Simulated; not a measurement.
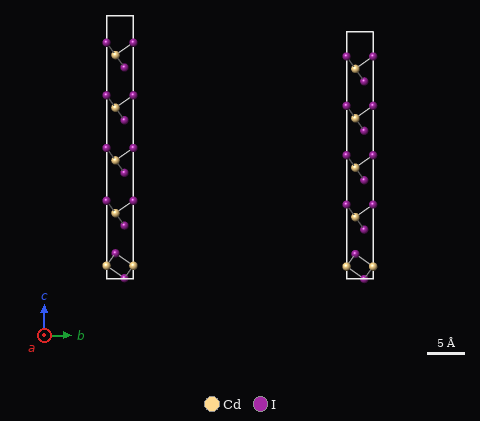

Two geometries of a crystal of CdI$_{2}$ (set up in P3m1), drawn at one scale. One is the start of a relaxation, the other its converged end. Style: ball-and-stick. Shown: the cell of the calculation, along the a axis.

Theory: DFT PBE+D3(BJ), scalar-relativistic, plane waves, PAW. Set-up: plane-wave cutoff 420 eV; k-point mesh 9 × 9 × 1; occupations gaussian; smearing width 0.02 eV; no spin polarisation; cell and atoms relaxed; force threshold 0.005 eV/Å; at most 80 steps.

Q: Which one is relaxed?

A: The right one is the relaxed one. The largest moves relative to the cell, 0.13 Å, are those of I atoms. By element the largest moves are I 0.13 Å, Cd 0.01 Å. The volume changes by −8.2 %, with a = b 4.290 → 4.242 Å (−1.1 %), c 36.373 → 34.135 Å (−6.2 %). Among the contacts that change: Cd–I 3.016 → 2.998 Å. The space group stays P3m1 (No. 156). Over 5 accepted moves (7 points after the start) the energy falls by 0.158 eV per cell of the calculation. Largest force component: 0.054 eV/Å at the start, 0.0004 eV/Å at the end. The pressure goes from −0.71 to 0.00 GPa. The line search rejected the trial step at point 5 of the run, counted from 0. The SCF was repeated once at an unchanged geometry on a basis and grid sized afresh for the cell, which shifted the energy by 7.9 meV per cell of the calculation at most.

Cost: the PBE+D3(BJ) cell relaxation behind this (15 atoms in its input) needed 48 min on one thread of Arm Neoverse N1. The command was `dft run input.yaml --threads 1 --pin off --max-ram 3072MiB --backend cpu --events-out ev --progress --plain --runs-dir out`. The host was shared with other jobs. The program was a development build.
